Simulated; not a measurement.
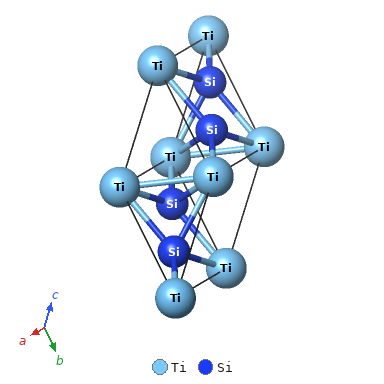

System: TiSi₂, space group Immm (No. 71). The picture shows the cell.

The given structure:
```yaml
crystal:
  lattice:
    - [-1.46704, 1.69434, 4.16747]
    - [1.46704, -1.69434, 4.16747]
    - [1.46704, 1.69434, -4.16747]
  atoms:
    - { symbol: Ti, position: [0.00000, 0.00000, 0.00000] }
    - { symbol: Si, position: [0.33038, 0.33038, 0.00000] }
    - { symbol: Si, position: [0.66962, 0.66962, 0.00000] }
```

Displacement pattern for amplitude 1 (x, y, z for each atom, in the order of the cell):
```csv
atom,x,y,z
Ti1,1.00,0.00,0.00
Si2,-0.85,0.00,0.00
Si3,-0.85,0.00,0.00
```

Computed with an electronic-structure code: a normal mode of the cell frozen into a crystal at growing amplitude, by plane-wave density functional theory with PAW datasets, free energies less that of the undisturbed cell, pressure positive in compression; scalar-relativistic. Level: PBEsol, no spin polarisation.

- wave cutoff: 420 eV
- k mesh: 22×22×22
- occupations: Gaussian
- smearing width: 0.15 eV
- k shift: (0, 0, 0) (mesh steps)
- start: relaxed

What does the calculation give for the energy change, force along the mode and pressure against mode amplitude? The mode amplitude takes the values −0.20, −0.10, 0.00, 0.05, 0.15 Å.

The energy rises on both sides of the starting structure, which is therefore a minimum along this path. The energy change is 445.8 meV/cell at mode amplitude −0.20 Å and 250.4 meV/cell at 0.15 Å; the lowest computed point is at mode amplitude 0.00 Å (0.0 meV/cell), and no other minimum shows. The force along the mode falls from 4.45 eV/Å at mode amplitude −0.20 Å to −3.35 eV/Å at 0.15 Å, and changes sign near 0.00 Å. The pressure goes from 4.791 GPa at mode amplitude −0.20 Å to 2.786 GPa at 0.15 Å, not monotonically, with a low of 0.007 GPa at 0.00 Å.

```tsv
mode amplitude, largest move (Å)	energy change (meV/cell)	force along the mode (eV/Å)	pressure (GPa)
-0.20	445.8	4.45	4.791
-0.10	110.9	2.23	1.272
0.00	0.0	0.00	0.007
0.05	27.6	-1.11	0.328
0.15	250.4	-3.35	2.786
```

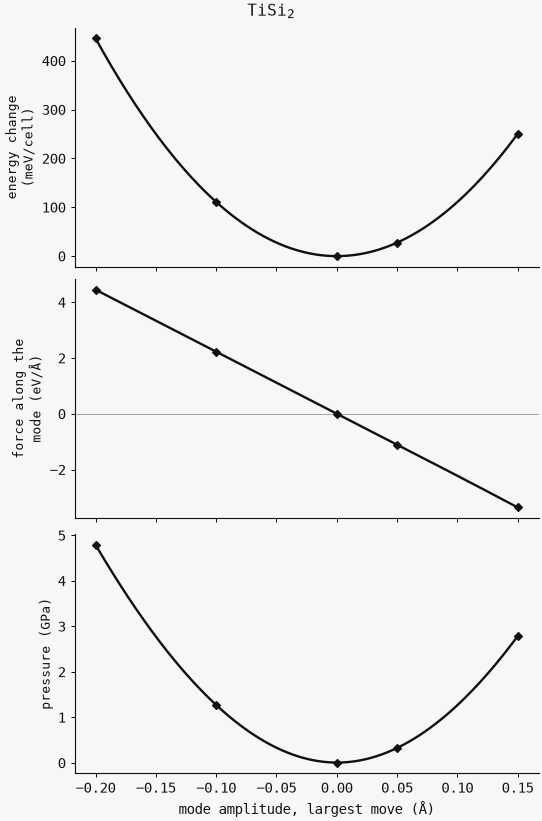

Time and hardware: 5 of the runs behind this (PBEsol single point; inputs of 3 atoms) took 38 to 63 s of wall time each (median 53 s), on 1 to 2 threads of Arm Neoverse V1 or Arm Neoverse V2. Launch command of the longest: `dft run input.yaml --threads 2 --pin off --max-ram 5120MiB --backend cpu --events-out ev --progress --plain --runs-dir out`. The hosts were shared, so the times are rough. The program was a development build.
